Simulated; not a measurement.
**SnS2: convergence and cost**

The task, for SnS2: make a base run at the listed cell, then sweep the plane-wave cutoff.

Computed with an electronic-structure code (DFT PBE, scalar-relativistic, plane waves, PAW, unless a step's input says otherwise).

## (1) The starting structure

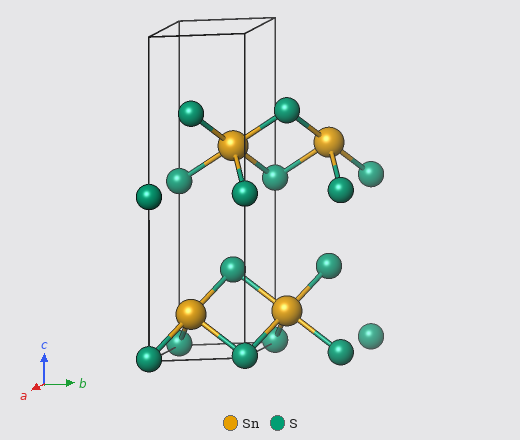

Start, viewed slightly off an axis; tin amber, sulfur teal. 1×2×1 cells are drawn. Atoms on the faces are drawn again on the opposite ones.

Structure file:

```
Sn S
1.0
     3.67585    0.00000    0.00000
    -1.83792    3.18338    0.00000
     0.00000    0.00000   12.33895
Sn S
2 4
Direct
  0.33333 0.66667 0.62501
  0.66667 0.33333 0.12501
  0.66667 0.33333 0.74340
  0.33333 0.66667 0.24340
  0.00000 0.00000 0.00659
  0.00000 0.00000 0.50659
```

Source of the structure: the Materials Project (structure only). It is taken as it stands there.

## (2) Probe: one point at the start

File input.yaml:

```yaml
crystal:
  lattice:
    - [3.6758468805, 0.0, 0.0]
    - [-1.8379234402, 3.1833767789, 0.0]
    - [0.0, 0.0, 12.33894862]
  atoms:
    - { symbol: Sn, position: [0.33333333, 0.66666667, 0.62501007] }
    - { symbol: Sn, position: [0.66666667, 0.33333333, 0.12501007] }
    - { symbol: S, position: [0.66666667, 0.33333333, 0.74340412] }
    - { symbol: S, position: [0.33333333, 0.66666667, 0.24340412] }
    - { symbol: S, position: [0.0, 0.0, 0.00658781] }
    - { symbol: S, position: [0.0, 0.0, 0.50658781] }
basis:
  ecutwfc: 420
kpoints:
  mp_grid: { grid: [6, 6, 2] }
hamiltonian:
  xc: pbe
scf:
  occupations: { method: gaussian, width: 0.1 }
output:
  forces: true
  stress: true
  eigenvalues: true
```

Command:

```bash
$ dft run input.yaml --threads 1 --pin off --max-ram 2560MiB --backend cpu --events-out ev --progress --plain --runs-dir out
```

The program printed:

```text
Warning: RAYON_NUM_THREADS=1 ignored (pool sized by the plan → 1); use --threads N
Engine: dft, x86_64-unknown-linux-gnu
Pseudopotentials: kind: paw
Pseudopotential: Sn, paw, valence charge 14, recommended cutoff 420 eV (normal), Sn.paw
Pseudopotential: S, paw, valence charge 6, recommended cutoff 420 eV (normal), S.paw
Functional definition: PBE
  parameter kappa = 0.804
  parameter beta = 0.06672455060314922
  exchange = pbe_x(kappa = kappa, mu = beta*pi^2/3)
  correlation = pbe_c(beta = beta)
Crystal: 6 atoms, lattice volume = 144.386 Å³
Basis set: ecut = 420 eV, 2837 PW (Γ), exchange–correlation on 50×50×180 points (8 copies of the dense FFT grid, shifted against one another)
Bands: 32, of which v1, the nominal top of the filled ones, is band 26 counted from 1 (25 counted from 0)
Symmetry: 12 space group operations
Space group: P63mc (ITA 186), of the structure as read, at distance tolerance 5.2e-5 Å
k-points: 14 of 72
Non-local potential: Sn, projectors of the file, l = 0: 2, l = 1: 2, l = 2: 2, l = 3: 2
Non-local potential: S, projectors of the file, l = 0: 2, l = 1: 2, l = 2: 2
PAW form: soft (Blöchl's): semilocal exchange-correlation on the pseudo side does not see the compensation charge
PAW one-centre angular grid: Sn, 590 points (default); XC on 64 Gauss nodes
PAW one-centre angular grid: S, 110 points (default); XC on 64 Gauss nodes
Initial density: superposition of atomic densities (neutral atoms: chi_scale 0, normalization atom), corrected by the library's trained network
Initial wavefunctions: pseudopotential atomic-orbital guess
Functional: x = pbe(κ = 0.804, μ = 0.2195149727645171), c = pbe(β = 0.06672455060314922)
SCF iter   1: F=—  HF=-15658.901907 eV  |F-HF|=—  |Δ(HF+E_count)|=         —  Δρ=1.13e-3  dr2=9.07e-4  ethr=1.77e-3  ⟨swp⟩=6.5  Hψ=2041  notcnv=0
preconditioner: auto → Resta (q_TF=auto, 2.301 Å⁻¹)  ε∞=3.1  [insulator: Δε(μ)=1.432 eV  Ē_g=15.532 eV  σ=0.100 eV  W_gap=1.00  n_scr=38 (ndim 8)  ℏωp=22.3 eV  f_vac=0.051  D(μ)=0.00/eV (n_scr^D=0)  ε∞_Penn≈3.1]
SCF iter   2: F=—  HF=-15658.901123 eV  |F-HF|=—  |Δ(HF+E_count)|=   7.84e-4  Δρ=6.28e-4  dr2=4.24e-4  ethr=1.74e-6  ⟨swp⟩=2.4  Hψ=928  notcnv=0
SCF iter   3: F=—  HF=-15658.901343 eV  |F-HF|=—  |Δ(HF+E_count)|=   2.20e-4  Δρ=2.77e-4  dr2=5.88e-5  ethr=8.14e-7  ⟨swp⟩=2.0  Hψ=786  notcnv=0
automatic band count: iteration 3 solves 31 bands in place of 32: the levels show a gap, and the empty bands left out lie too high to hold charge; the band table lists the bands solved (type scf.n_extra_bands for more)
SCF iter   4: F=—  HF=-15658.901337 eV  |F-HF|=—  |Δ(HF+E_count)|=   5.32e-6  Δρ=1.22e-4  dr2=1.63e-5  ethr=1.13e-7  ⟨swp⟩=2.5  Hψ=809  notcnv=0
SCF iter   5: F=—  HF=-15658.901329 eV  |F-HF|=—  |Δ(HF+E_count)|=   8.01e-6  Δρ=1.99e-5  dr2=6.79e-7  ethr=3.13e-8  ⟨swp⟩=2.0  Hψ=785  notcnv=0
SCF iter   6: F=-15658.901329 eV  HF=-15658.901329 eV  |F-HF|=3.08e-8  |Δ(HF+E_count)|=   1.31e-7  Δρ=6.94e-6  dr2=6.60e-8  ethr=1.92e-10  ⟨swp⟩=7.3  Hψ=2175  notcnv=0
SCF 1 converged in 6 iterations: F = -15658.901329 eV  dr2 = 6.60e-8
SCF converged after 6 iterations
Free energy (F): -15658.901329 eV
Harris-Foulkes:  -15658.901329 eV  (|F-HF|=3.08e-8)
Internal energy: -15658.901329 eV  (E = F + TS)
E sigma→0 (E₀):  -15658.901329 eV
Fermi energy:    6.305213 eV
--- Per-component energies (eV) ---
  E_band       = -277.051448
  E_kinetic    = 801.266310
  E_local      = -3505.507540  (includes V_loc(G=0)·N_el)
  E_nonlocal   = 54.004197
  E_hartree    = 1830.393910
  E_xc         = -1149.354473
  E_vxc        = -537.403905  (∫ρ·V_xc dr)
  E_paw        = -10686.690473  (= ΣΔE_a)
  E_vpaw       = -750.191087  (= ΣTr[D̂ρ^β])
  E_aug_tail   = 0.000006  (compensation charges beyond the density's cutoff)
  E_ewald      = -3003.013266
  E_smearing   = -0.000000  (= −TS)
  E_closure    = -0.000000  (closes the sum)
  Σ components = -15658.901329   (vs F -15658.901329, Δ=0.00e0)
--- Forces (eV/Å), atoms counted from 1 ---
  atom   1  Sn     0.00000000     0.00000000     0.00097110
  atom   2  Sn    -0.00000000    -0.00000000     0.00097110
  atom   3  S      0.00000000     0.00000000     0.22610151
  atom   4  S     -0.00000000    -0.00000000     0.22610151
  atom   5  S      0.00000000     0.00000000    -0.22706947
  atom   6  S     -0.00000000    -0.00000000    -0.22706947
  max |Σ_I F_I| component: 6.28e-6 eV/Å
--- Stress (GPa, compression-positive) ---
        2.137466       0.000000       0.000000
        0.000000       2.137466       0.000000
        0.000000       0.000000       2.377763
  P = ⅓ Tr σ = 2.2176 GPa (22.176 kbar)
--- Band table (eV; the first three rows and the last of 14) ---
  k-point 0: bands = ["-15.2057", "-15.2057", "-15.2057", "-15.2057", "-15.1666", "-15.1666", "-15.1406", "-15.1406", "-15.1406", "-15.1406", "-7.9387", "-7.8440", "-6.2093", "-6.0005", "0.3814", "1.0836", "4.1119", "4.9956", "4.9956", "5.0576", "5.0576", "5.3752", "5.3752", "5.4480", "5.4480", "5.5414", "7.6044", "8.5520", "9.3132", "9.3963", "10.9336"]
  k-point 1: bands = ["-15.2057", "-15.2057", "-15.2057", "-15.2057", "-15.1666", "-15.1666", "-15.1406", "-15.1406", "-15.1406", "-15.1406", "-7.8935", "-7.8935", "-6.1039", "-6.1039", "0.6963", "0.6963", "4.7833", "4.7833", "5.0238", "5.0238", "5.0238", "5.0238", "5.4144", "5.4144", "5.4144", "5.4144", "8.1602", "8.1602", "9.3536", "9.3536", "10.9711"]
  k-point 2: bands = ["-15.2224", "-15.2224", "-15.1921", "-15.1920", "-15.1569", "-15.1568", "-15.1479", "-15.1478", "-15.1386", "-15.1386", "-7.6383", "-7.5452", "-5.9940", "-5.8004", "0.3662", "0.7890", "3.2640", "3.5458", "4.2716", "4.3276", "4.4071", "4.4695", "4.5762", "5.4589", "5.5414", "5.5789", "8.4551", "8.5673", "10.1289", "10.3989", "11.2161"]
  k-point 13: bands = ["-15.2284", "-15.2284", "-15.2283", "-15.2283", "-15.1392", "-15.1392", "-15.1392", "-15.1392", "-15.1181", "-15.1181", "-5.5490", "-5.5490", "-5.5487", "-5.5487", "-1.3720", "-1.3720", "1.9856", "1.9856", "1.9933", "1.9933", "2.4161", "2.4161", "4.9373", "4.9373", "4.9384", "4.9384", "8.2797", "8.2797", "11.7916", "11.7916", "11.8472"]
```

It took 3.1 s on 1 thread of Intel Xeon 6975P-C (Granite Rapids), shared host; peak memory 0.4 GiB.

The probe gives pressure 2.2 GPa, largest force 0.23 eV/Å, gap on this mesh 1.43 eV. By this gap the next run takes a mesh of 12×12×4 and a smearing of 0.02 eV.

## (3) Base run on a denser mesh

Changes to input.yaml since step 2:

```diff
@@ -15,3 +15,3 @@
 kpoints:
-  mp_grid: { grid: [6, 6, 2] }
+  mp_grid: { grid: [12, 12, 4] }
 hamiltonian:
@@ -19,3 +19,3 @@
 scf:
-  occupations: { method: gaussian, width: 0.1 }
+  occupations: { method: gaussian, width: 0.02 }
 output:
@@ -24 +24,6 @@
   eigenvalues: true
+  populations: true
+  write_density: true
+  write_potential: true
+  elf: true
+  volumetric_format: npy
```

Command:

```bash
$ dft run input.yaml --threads 1 --pin off --max-ram 2560MiB --backend cpu --events-out ev --progress --plain --runs-dir out
```

The program printed:

```text
Warning: RAYON_NUM_THREADS=1 ignored (pool sized by the plan → 1); use --threads N
[... 9 set-up lines as earlier in the session ...]
Crystal: 6 atoms, lattice volume = 144.386 Å³
Basis set: ecut = 420 eV, 2837 PW (Γ), exchange–correlation on 50×50×180 points (8 copies of the dense FFT grid, shifted against one another)
Bands: 32, of which v1, the nominal top of the filled ones, is band 26 counted from 1 (25 counted from 0)
[... 2 set-up lines as earlier in the session ...]
k-points: 57 of 576 (time reversal used)
[... 8 set-up lines as earlier in the session ...]
SCF iter   1: F=—  HF=-15658.912976 eV  |F-HF|=—  |Δ(HF+E_count)|=         —  Δρ=1.17e-3  dr2=1.06e-3  ethr=1.77e-3  ⟨swp⟩=7.4  Hψ=8603  notcnv=0
preconditioner: auto → Resta (q_TF=auto, 2.301 Å⁻¹)  ε∞=3.1  [insulator: Δε(μ)=1.431 eV  Ē_g=15.533 eV  σ=0.020 eV  W_gap=1.00  n_scr=38 (ndim 8)  ℏωp=22.3 eV  f_vac=0.051  D(μ)=0.00/eV (n_scr^D=0)  ε∞_Penn≈3.1]
SCF iter   2: F=—  HF=-15658.912257 eV  |F-HF|=—  |Δ(HF+E_count)|=   7.20e-4  Δρ=6.47e-4  dr2=4.43e-4  ethr=2.03e-6  ⟨swp⟩=2.3  Hψ=3905  notcnv=0  defer=50
SCF iter   3: F=—  HF=-15658.912489 eV  |F-HF|=—  |Δ(HF+E_count)|=   2.32e-4  Δρ=2.90e-4  dr2=7.05e-5  ethr=8.51e-7  ⟨swp⟩=2.0  Hψ=3200  notcnv=0  defer=50
SCF iter   4: F=—  HF=-15658.912471 eV  |F-HF|=—  |Δ(HF+E_count)|=   1.84e-5  Δρ=1.24e-4  dr2=1.64e-5  ethr=1.35e-7  ⟨swp⟩=2.3  Hψ=3244  notcnv=0  defer=50
SCF iter   5: F=—  HF=-15658.912463 eV  |F-HF|=—  |Δ(HF+E_count)|=   7.78e-6  Δρ=1.35e-5  dr2=4.71e-7  ethr=3.16e-8  ⟨swp⟩=2.0  Hψ=3199  notcnv=0  defer=50
SCF iter   6: F=-15658.912463 eV  HF=-15658.912463 eV  |F-HF|=1.42e-8  |Δ(HF+E_count)|=   2.25e-8  Δρ=4.44e-6  dr2=2.63e-8  ethr=1.92e-10  ⟨swp⟩=13.9  Hψ=14095  notcnv=0
SCF 1 converged in 6 iterations: F = -15658.912463 eV  dr2 = 2.63e-8
SCF converged after 6 iterations
Free energy (F): -15658.912463 eV
Harris-Foulkes:  -15658.912463 eV  (|F-HF|=1.42e-8)
Internal energy: -15658.912463 eV  (E = F + TS)
E sigma→0 (E₀):  -15658.912463 eV
Fermi energy:    6.301103 eV
--- Per-component energies (eV) ---
  E_band       = -277.099474
  E_kinetic    = 801.183731
  E_local      = -3505.420713  (includes V_loc(G=0)·N_el)
  E_nonlocal   = 54.011085
  E_hartree    = 1830.334882
  E_xc         = -1149.341226
  E_vxc        = -537.385323  (∫ρ·V_xc dr)
  E_paw        = -10686.666961  (= ΣΔE_a)
  E_vpaw       = -750.157877  (= ΣTr[D̂ρ^β])
  E_aug_tail   = 0.000006  (compensation charges beyond the density's cutoff)
  E_ewald      = -3003.013266
  E_smearing   = -0.000000  (= −TS)
  E_closure    = 0.000000  (closes the sum)
  Σ components = -15658.912463   (vs F -15658.912463, Δ=0.00e0)
--- Forces (eV/Å), atoms counted from 1 ---
  atom   1  Sn     0.00000000     0.00000000     0.00146182
  atom   2  Sn    -0.00000000    -0.00000000     0.00146182
  atom   3  S      0.00000000     0.00000000     0.23155857
  atom   4  S     -0.00000000    -0.00000000     0.23155857
  atom   5  S      0.00000000     0.00000000    -0.23301583
  atom   6  S     -0.00000000    -0.00000000    -0.23301583
  max |Σ_I F_I| component: 9.13e-6 eV/Å
--- Stress (GPa, compression-positive) ---
        2.080201       0.000000       0.000000
        0.000000       2.080201      -0.000000
        0.000000       0.000000       2.415300
  P = ⅓ Tr σ = 2.1919 GPa (21.919 kbar)
--- Band table (eV; the first three rows and the last of 57) ---
  k-point 0: bands = ["-15.2048", "-15.2048", "-15.2048", "-15.2048", "-15.1650", "-15.1649", "-15.1393", "-15.1393", "-15.1393", "-15.1393", "-7.9406", "-7.8458", "-6.2118", "-6.0032", "0.3801", "1.0820", "4.1102", "4.9934", "4.9934", "5.0554", "5.0554", "5.3728", "5.3728", "5.4456", "5.4456", "5.5393", "7.6031", "8.5506", "9.3122", "9.3953", "10.9329", "10.9329"]
  k-point 1: bands = ["-15.2048", "-15.2048", "-15.2048", "-15.2048", "-15.1650", "-15.1649", "-15.1393", "-15.1393", "-15.1393", "-15.1393", "-7.9277", "-7.8609", "-6.1807", "-6.0333", "0.4672", "0.9576", "4.3086", "5.0012", "5.0012", "5.0447", "5.0447", "5.2928", "5.3850", "5.3850", "5.4362", "5.4362", "7.7960", "8.4456", "9.3238", "9.3825", "10.9439", "10.9439"]
  k-point 2: bands = ["-15.2048", "-15.2048", "-15.2048", "-15.2048", "-15.1650", "-15.1650", "-15.1393", "-15.1393", "-15.1393", "-15.1393", "-7.8954", "-7.8954", "-6.1065", "-6.1065", "0.6949", "0.6949", "4.7814", "4.7814", "5.0216", "5.0216", "5.0216", "5.0216", "5.4120", "5.4120", "5.4120", "5.4120", "8.1588", "8.1588", "9.3526", "9.3526", "10.9704", "10.9704"]
  k-point 56: bands = ["-15.2272", "-15.2272", "-15.2272", "-15.2272", "-15.1380", "-15.1380", "-15.1380", "-15.1380", "-15.1164", "-15.1164", "-5.5518", "-5.5518", "-5.5513", "-5.5513", "-1.3725", "-1.3725", "1.9839", "1.9839", "1.9916", "1.9916", "2.4145", "2.4145", "4.9352", "4.9352", "4.9363", "4.9363", "8.2782", "8.2782", "11.7904", "11.7904", "11.8460", "11.8460"]
--- Löwdin populations: 6 sites ---
  site symbol       q [e]
     0     Sn     13.1940
     1     Sn     13.1940
     2      S      6.3292
     3      S      6.3292
     4      S      6.3296
     5      S      6.3296
  spilling = 0.005661 (of n_electrons = 52.000000)
```

Wall time 16 s (1 thread of Intel Xeon 6975P-C (Granite Rapids), shared host); peak memory 0.51 GiB.

Site by site:

| atom | Löwdin electrons |
| --- | --- |
| Sn1 | 13.19 |
| Sn2 | 13.19 |
| S3 | 6.33 |
| S4 | 6.33 |
| S5 | 6.33 |
| S6 | 6.33 |

The Löwdin counts miss 0.29 of the 52 electrons, which the atomic orbitals do not span, so they are no charges.

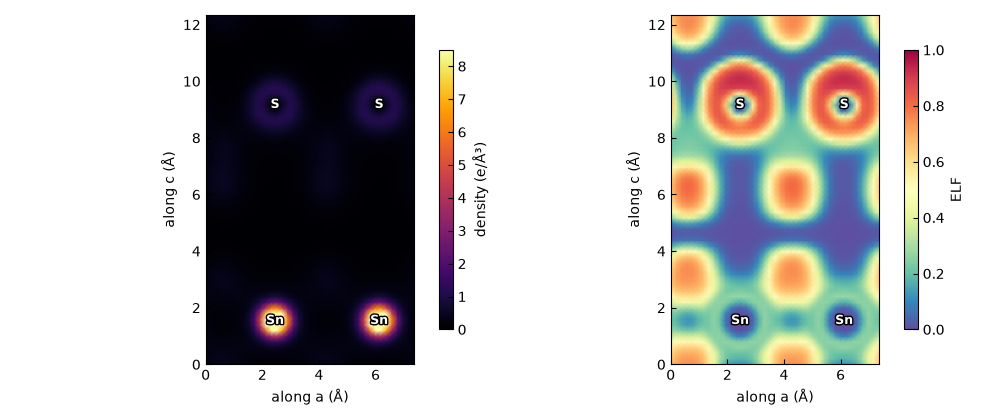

Density (left) and ELF (right) in a lattice plane of the grid's cell (edges 3.68 and 12.34 Å, at 0.333 of the third edge), which holds Sn and S. Only atoms in the plane are labelled; the density scale stops at 8.49 e/Å³. Both are smooth fields of the valence electrons: close to the nuclei they are not physical.

Outside the cores ELF peaks at 0.94 beside S, off the lines to its neighbours, 0.9 Å from S; 0.88 on the S–Sn line, 0.8 Å from S.

Result: -2609.8187 eV/atom at zero smearing, pressure 2.19 GPa, largest force 0.233 eV/Å and a gap of 1.43 eV on the mesh.

## (4) Plane-wave cutoff set to 150 eV

File input.yaml:

```yaml
crystal:
  lattice:
    - [3.6758468805, 0.0, 0.0]
    - [-1.8379234402, 3.1833767789, 0.0]
    - [0.0, 0.0, 12.33894862]
  atoms:
    - { symbol: Sn, position: [0.3333333333, 0.6666666667, 0.62501007] }
    - { symbol: Sn, position: [0.6666666667, 0.3333333333, 0.12501007] }
    - { symbol: S, position: [0.6666666667, 0.3333333333, 0.74340412] }
    - { symbol: S, position: [0.3333333333, 0.6666666667, 0.24340412] }
    - { symbol: S, position: [0.0, 0.0, 0.00658781] }
    - { symbol: S, position: [0.0, 0.0, 0.50658781] }
basis:
  ecutwfc: 150
kpoints:
  mp_grid: { grid: [12, 12, 4] }
hamiltonian:
  xc: pbe
scf:
  occupations: { method: gaussian, width: 0.02 }
output:
  forces: true
  stress: true
  eigenvalues: true
```

Command:

```bash
$ dft run input.yaml --threads 1 --pin off --max-ram 2560MiB --backend cpu --events-out ev --progress --plain --runs-dir out
```

The program printed (excerpt; [...] marks lines left out):

```text
Warning: basis.ecutwfc = 150 eV is below the records' recommended 420 eV, and the density's cutoff is lower with it unless basis.ecutrho_ratio is high enough to keep the records' density cutoff: compare with a run at a higher cutoff
Warning: RAYON_NUM_THREADS=1 ignored (pool sized by the plan → 1); use --threads N
[...]
[... 4 set-up lines as earlier in the session ...]
[...]
--- Forces (eV/Å), atoms counted from 1 ---
  atom   1  Sn    -0.00000000    -0.00000000    -0.01058730
  atom   2  Sn     0.00000000     0.00000000    -0.01058730
  atom   3  S      0.00000000     0.00000000     0.87071328
  atom   4  S     -0.00000000    -0.00000000     0.87071328
  atom   5  S      0.00000000     0.00000000    -0.86009459
  atom   6  S     -0.00000000    -0.00000000    -0.86009459
[...]
--- Stress (GPa, compression-positive) ---
        3.333920       0.000000       0.000000
        0.000000       3.333920       0.000000
        0.000000       0.000000       4.456758
  P = ⅓ Tr σ = 3.7082 GPa (37.082 kbar)
--- Band table (eV; the first three rows and the last of 57) ---
[...]
```

Wall time 3.5 s (1 thread of Intel Xeon 6975P-C (Granite Rapids), shared host); peak memory 0.36 GiB.

This run gives -2595.6491 eV/atom at zero smearing, pressure 3.71 GPa, largest force 0.871 eV/Å and a gap of 0.88 eV on the mesh. The log warns that the cutoff lies under the recommended one.

(Continued in part 2 of 4.)
